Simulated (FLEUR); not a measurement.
# Energy of CuI along an even scaling of the cell

System: CuI (F-43m, 2 atoms in the cell).
Method: Kohn-Sham DFT of a periodic cell, LDA, all-electron, no spin polarisation (FLEUR MaX-R8.1 (later development tree)).

The 5 runs differ only in the geometry, by an even scaling of the cell at fixed fractional positions. The structure derives from an entry of the Crystallography Open Database.

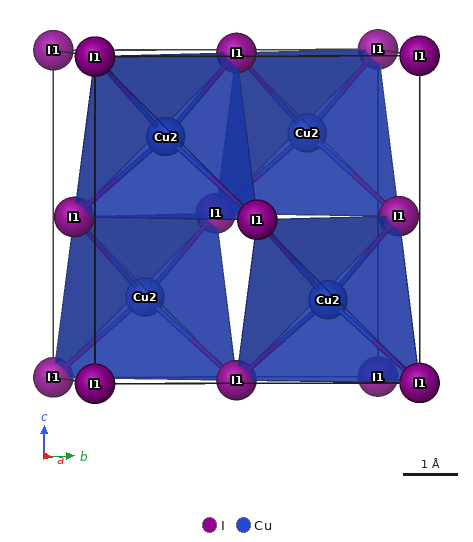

Figure 1. The structure of run 3 (polyhedral view of the cell 4 times as large as that of the calculation, set on its symmetry axes, seen at an oblique angle; polyhedra are completed across the faces of the cell; atoms are numbered from 1 in the order of the input). An atom can appear more than once, as a periodic image.

## Input of run 3
```
<?xml version="1.0" encoding="UTF-8" standalone="no"?>
<fleurInput fleurInputVersion="0.39">
   <comment>
      CuI                                                                                                 
   </comment>
   <calculationSetup>
      <cutoffs Kmax="4.54" Gmax="14.1" GmaxXC="14.1" numbands="0"/>
      <scfLoop itmax="60" minDistance="0.00001" maxIterBroyd="15" imix="Anderson" alpha="0.05" precondParam="0.0" spinf="2.0" sdNocoIR="T"/>
      <coreElectrons ctail="T" frcor="F" kcrel="0" coretail_lmax="0"/>
      <xcFunctional name="vwn" relativisticCorrections="F"/>
      <magnetism jspins="1"/>
      <soc l_soc="F" theta="0.0" phi="0.0" spav="F"/>
      <expertModes spex="0" secvar="F"/>
      <geometryOptimization l_f="F" forcealpha="1.0" forcemix="BFGS" epsdisp="0.00001" epsforce="0.00001"/>
      <ldaU l_linMix="F" mixParam="0.05" spinf="1.0"/>
   </calculationSetup>
   <cell>
      <bzIntegration valenceElectrons="42.0" mode="hist" fermiSmearingEnergy="0.00183747">
         <kPointListSelection listName="default-1"/>
         <!-- k-points included here -->
         <xi:include xmlns:xi="http://www.w3.org/2001/XInclude" href="kpts.xml"> </xi:include>
      </bzIntegration>
      <!-- symmetry operations included here -->
      <xi:include xmlns:xi="http://www.w3.org/2001/XInclude" href="sym.xml"> </xi:include>
      <bulkLattice scale="1.0000000000">
         <bravaisMatrix>
            <row-1>    0.0000000000000000     5.7287047467248993     5.7287047467248993</row-1>
            <row-2>    5.7287047467248993     0.0000000000000000     5.7287047467248993</row-2>
            <row-3>    5.7287047467248993     5.7287047467248993     0.0000000000000000</row-3>
         </bravaisMatrix>
      </bulkLattice>
   </cell>
   <atomSpecies>
      <species name="Iodine (I)" element="I" atomicNumber="53">
         <mtSphere radius="2.29" gridPoints="781" logIncrement="0.017"/>
         <atomicCutoffs lmax="9" lnonsphr="9"/>
         <electronConfig flipSpins="F">
            <coreConfig>(1s1/2) (2s1/2) (2p1/2) (2p3/2) (3s1/2) (3p1/2) (3p3/2) (4s1/2) (3d3/2) (3d5/2)</coreConfig>
            <valenceConfig>(4p1/2) (4p3/2) (5s1/2) (4d3/2) (4d5/2) (5p1/2) (5p3/2)</valenceConfig>
            <stateOccupation state="(5p1/2)" spinUp="0.833333" spinDown="0.833333"/>
            <stateOccupation state="(5p3/2)" spinUp="1.666667" spinDown="1.666667"/>
         </electronConfig>
         <energyParameters s="5" p="5" d="5" f="4"/>
         <lo type="SCLO" l="1" n="4" eDeriv="0"/>
         <lo type="SCLO" l="1" n="4" eDeriv="1"/>
         <lo type="SCLO" l="2" n="4" eDeriv="0"/>
         <lo type="SCLO" l="2" n="4" eDeriv="1"/>
         <lo type="SCLO" l="0" n="5" eDeriv="2"/>
         <lo type="SCLO" l="3" n="4" eDeriv="2"/>
      </species>
      <species name="Copper (Cu)" element="Cu" atomicNumber="29">
         <mtSphere radius="2.16" gridPoints="737" logIncrement="0.017"/>
         <atomicCutoffs lmax="9" lnonsphr="9"/>
         <electronConfig flipSpins="F">
            <coreConfig>(1s1/2) (2s1/2) (2p1/2) (2p3/2)</coreConfig>
            <valenceConfig>(3s1/2) (3p1/2) (3p3/2) (4s1/2) (3d3/2) (3d5/2)</valenceConfig>
            <stateOccupation state="(4s1/2)" spinUp="0.500000" spinDown="0.500000"/>
         </electronConfig>
         <energyParameters s="4" p="4" d="3" f="4"/>
         <lo type="SCLO" l="0" n="3" eDeriv="0"/>
         <lo type="SCLO" l="1" n="3" eDeriv="0"/>
         <lo type="SCLO" l="1" n="3" eDeriv="1"/>
         <lo type="SCLO" l="2" n="3" eDeriv="2"/>
         <lo type="SCLO" l="3" n="4" eDeriv="2"/>
      </species>
   </atomSpecies>
   <atomGroups>
      <atomGroup species="Iodine (I)">
         <relPos label="                   1">.0000000000 .0000000000 .0000000000</relPos>
         <force calculate="T" relaxXYZ="TTT"/>
      </atomGroup>
      <atomGroup species="Copper (Cu)">
         <relPos label="                   2">-1.000/4.000 -1.000/4.000 -1.000/4.000</relPos>
         <force calculate="T" relaxXYZ="TTT"/>
      </atomGroup>
   </atomGroups>
   <output dos="F" band="F" slice="F">
      <checks vchk="F" cdinf="F"/>
      <bandDOS minEnergy="-.5*Htr" maxEnergy="0.5*Htr" sigma="0.015" storeEVData="T"/>
      <vacuumDOS vacdos="F" integ="F" star="F" nstars="0" locx1="0.0" locy1="0.0" locx2="0.0" locy2="0.0" nstm="0" tworkf="0.0"/>
      <unfoldingBand unfoldBand="F" supercellX="1" supercellY="1" supercellZ="1"/>
      <plotting iplot="0" polar="F">
         <plot TwoD="T" vec1="  1.0  0.0  0.0" vec2="  0.0  1.0  0.0" vec3="  0.0  0.0  1.0" zero="  0.0  0.0  0.0" file="plot"/>
      </plotting>
      <chargeDensitySlicing numkpt="0" minEigenval="0.0" maxEigenval="0.0" nnne="0" pallst="F"/>
      <specialOutput eonly="F"/>
      <moessbauerParams electricFieldGradient="T" isomerShift="T" coreHyperfine="T" valenceHyperfine="T"/>
      <magneticCircularDichroism mcd="F" energyLo="-10.0" energyUp="0.0"/>
   </output>
  <!-- We include the file relax.xml here to enable relaxations (see documentation) -->
  <xi:include xmlns:xi="http://www.w3.org/2001/XInclude" href="relax.xml"> <xi:fallback/> </xi:include>
</fleurInput>
```

Command:
```bash
inpgen -f crystal.txt -profile fastHighL; fleur_MPI
```

Lattice vectors (Å) and fractional positions of run 3:
```
   0.000000    3.031500    3.031500
   3.031500    0.000000    3.031500
   3.031500    3.031500    0.000000
I   0.000000  0.000000  0.000000
Cu  0.750000  0.750000  0.750000
```

Run 2 has the same physical settings and fractional positions; its lattice vectors (Å) are:
```
   0.000000    2.990529    2.990529
   2.990529    0.000000    2.990529
   2.990529    2.990529    0.000000
```

## Results, with one run withheld

| run | volume per atom (Å³) | free energy per atom, from the lowest run given (meV) | gap on the mesh (eV) |
| --- | --- | --- | --- |
| 1 | 26.188 | 0.00 | 1.10 |
| 2 | 26.745 | ? | ? |
| 3 | 27.859 | 34.78 | 0.94 |
| 4 | 28.974 | 69.73 | 0.84 |
| 5 | 29.531 | 89.95 | 0.80 |

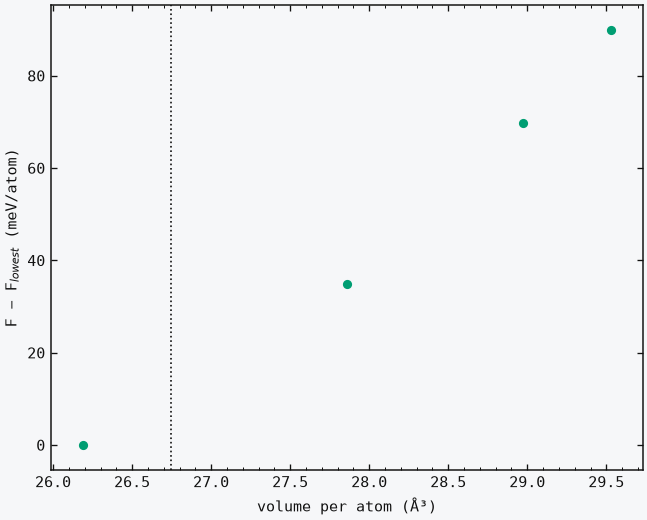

Figure 2. Free energy per atom of the runs given; the dotted line marks run 2.

Fit the runs given and predict run 2.

A quadratic polynomial in V^(−2/3) (the Birch–Murnaghan form), fitted to the 4 runs given, misses them by at most 0.02 meV per atom. With x = V^(−2/3) − 0.10822 Å⁻², it reads F = 41.325 − 11370 x + 6.541e+05 x² (meV per atom). At run 2 it gives 8.90 meV per atom, and the run itself gives 8.70. The fit has no minimum inside this range. The gap on the mesh goes, without turning, from 1.10 eV in run 1 to 0.80 eV in run 5; run 2 has 1.05 eV. These are gaps of this functional on this mesh, which can miss the band edges; they aren't the measured gap.

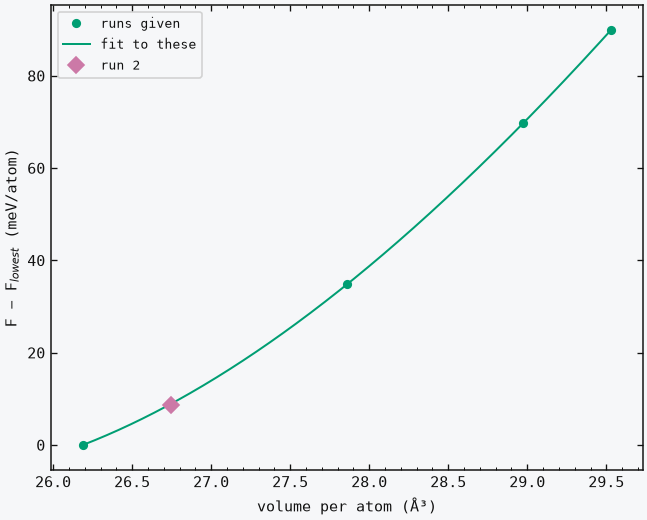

Figure 3. The fit and the withheld run.

## Output (run 2)
```
Welcome to FLEUR        (www.flapw.de)
      MaX-Release 8.1          (www.max-centre.eu)

 ========== k-point set info ==========
 Selected k-point list: default-1
 k-point list type: mesh
 8 x 8 x 8
 Number of k points: 29

 ------------Calculation Setup---------------------------
 Number of MPI-tasks      :            1
 Number of PE/node        :            1
 Number of OMP-threads    :            1
 Most efficient MPI parallelization for:
           1          29
 Additional eigenvalue parallelization possible
 Number of basis functions:          672
 Approximate size of matrices (H+S) per k-point:         0.013 GB
 --------------------------------------------------------

 Iteration:     1   Distance:      11.15839371 me/bohr^3

 Iteration:     2   Distance:       8.28499190 me/bohr^3

 Iteration:     3   Distance:       4.43776477 me/bohr^3

 Iteration:     4   Distance:       5.40933119 me/bohr^3

 Iteration:     5   Distance:       0.92156876 me/bohr^3

 Iteration:     6   Distance:       0.24138627 me/bohr^3

 Iteration:     7   Distance:       0.36214203 me/bohr^3

 Iteration:     8   Distance:       0.05850223 me/bohr^3

 Iteration:     9   Distance:       0.05069228 me/bohr^3

 Iteration:    10   Distance:       0.00782247 me/bohr^3

 Iteration:    11   Distance:       0.00419150 me/bohr^3

 Iteration:    12   Distance:       0.00200733 me/bohr^3

 Iteration:    13   Distance:       0.00018355 me/bohr^3

 Iteration:    14   Distance:       0.00001636 me/bohr^3

 Iteration:    15   Distance:       0.00000708 me/bohr^3

 ********************************************************************
 Run finished successfully
 Stop message:
   all done
 ********************************************************************
```

Timing: 5 timed runs behind this (LDA equation of state; inputs of 2 atoms) took 4.1 to 5.3 min of wall time each (median 4.7 min), on one thread of Intel Xeon at 2.5 GHz (Skylake/Cascade Lake). The hosts were shared, so the times are rough.
